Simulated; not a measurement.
System: rocksalt TaN, space group Fm-3m (No. 225), 2 atoms in the primitive cell. The cell is scaled at fixed shape and fractional positions; at the middle volume, cubic a = 4.423 Å. Method: PBEsol, all-electron LAPW, no spin polarisation, no spin-orbit coupling, 10×10×10 k mesh, Fermi-Dirac smearing of 0.05 eV.

It is a metal. At 10.81 Å³/atom some levels near the Fermi level are X single above at +2.02 eV, L double above at +1.83 eV and Γ triple below at −2.10 eV (named by k point, degeneracy and side).

**How does each level move against the Fermi level from 10.16 Å³/atom to 11.46 Å³/atom?**

X single above goes from +2.22 to +1.84 eV, L double above goes from +2.03 to +1.66 eV and Γ triple below goes from −2.28 to −1.95 eV.

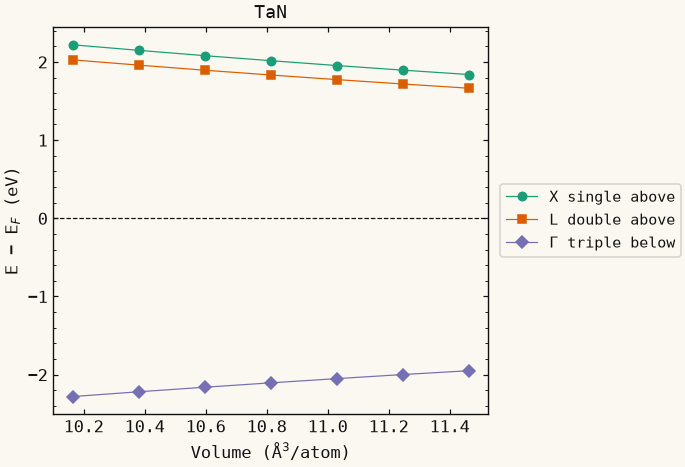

Levels at named k points against volume, from the Fermi level of each run. Each is named by its point, its degeneracy (spin aside) and its side of the Fermi level at the middle volume, where it is the nearest level on that side.

```csv
volume,X single above (eV),L double above (eV),Γ triple below (eV)
10.16 Å³/atom,2.22,2.03,−2.28
10.38 Å³/atom,2.15,1.96,−2.22
10.60 Å³/atom,2.08,1.89,−2.16
10.81 Å³/atom,2.02,1.83,−2.10
11.03 Å³/atom,1.95,1.77,−2.05
11.25 Å³/atom,1.90,1.72,−2.00
11.46 Å³/atom,1.84,1.66,−1.95
```

Spin-orbit coupling is left out, which matters for Ta. The usual form of TaN is the ε phase (P-62m). The Fermi level is that of this mesh and smearing.

Wall times: PBEsol single point (6 runs, 2 atoms), 13 to 15 s each on one thread of Arm Neoverse V1; PBEsol phonon run, 82 s on one thread of Arm Neoverse V2. Launch command: `dft run input.yaml --threads 1 --pin off --max-ram 3072MiB --backend cpu --events-out ev --progress --plain --runs-dir out`. The times give a sense of scale, and aren't a controlled comparison. The hosts were shared, so the times are rough. The program was a development build.
